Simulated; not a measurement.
Sb

The calculation's input:

```
crystal:
  lattice:
    - [2.1616083255, 1.2480051486, 3.6796745288]
    - [-2.1616083255, 1.2480051486, 3.6796745288]
    - [0.0, -2.4960102972, 3.6796745288]
  atoms:
    - { symbol: Sb, position: [0.2361487235, 0.2361487235, 0.2361487235] }
    - { symbol: Sb, position: [0.7638512765, 0.7638512765, 0.7638512765] }
basis:
  ecutwfc: 420
kpoints:
  mp_grid: { grid: [12, 12, 12] }
  band_path:
    path:
      - [[0.0, 0.0, 0.0], [0.5, 0.5, 0.5], [0.75664617, 0.24335383, 0.5]]
      - [[0.5, -0.24335383, 0.24335383], [0.5, 0.0, 0.0], [0.0, 0.0, 0.0], [0.37167692, -0.37167692, 0.0]]
      - [[0.62832308, 0.0, 0.37167692], [0.5, 0.0, 0.5], [0.0, 0.0, 0.0]]
    npoints: 14
hamiltonian:
  xc: pbe
  dispersion: d3bj
scf:
  occupations: { method: gaussian, width: 0.1 }
  n_extra_bands: 6
output:
  forces: true
  stress: true
  eigenvalues: true
  populations: true
  dos: { projected: true, de: 0.02, nscf_kmesh: { grid: [18, 18, 18] } }
  bader: true
  write_density: true
  write_potential: true
  elf: true
  volumetric_format: npy
```

Command:

```sh
dft run input.yaml --threads 1 --pin off --max-ram 2560MiB --backend cpu --events-out ev --progress --plain --runs-dir out
```

Below, planes, directions and counts refer to the conventional cell (a = 4.32 Å, b = 4.32 Å, c = 11.04 Å, α = 90.00°, β = 90.00°, γ = 120.00°).

Space group R-3m.

All numbers below come from DFT PBE+D3(BJ), scalar-relativistic, plane waves, PAW.

**Predict the valence pseudo-density and electron localisation function between the atoms.**

Sb–Sb (2.93 Å): ρ at the midpoint is about 0.34 e/Å³; the ELF peaks at about 0.65 between the atoms.

**Metal or insulator at this level of theory?**

It has no gap at the Fermi level in this calculation.

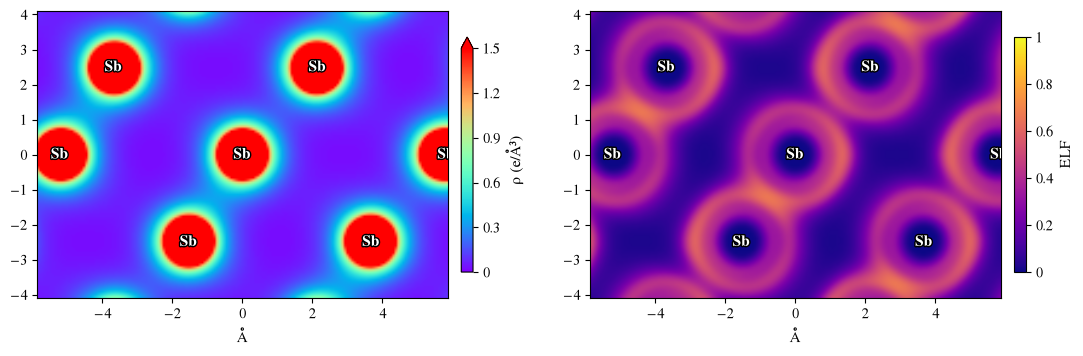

Computed valence pseudo-density and electron localisation function on the (110) plane of the conventional cell, in this order. 

In a PAW calculation such maps are meaningful between the atoms, not at the nuclei.

Cost: a run of the PBE+D3(BJ) single point behind this (2 atoms in its input) took 58 s (wall time) on one thread of Intel Xeon Platinum 8259CL (Skylake/Cascade Lake). The host was shared, so the time is rough. The program was a development build.
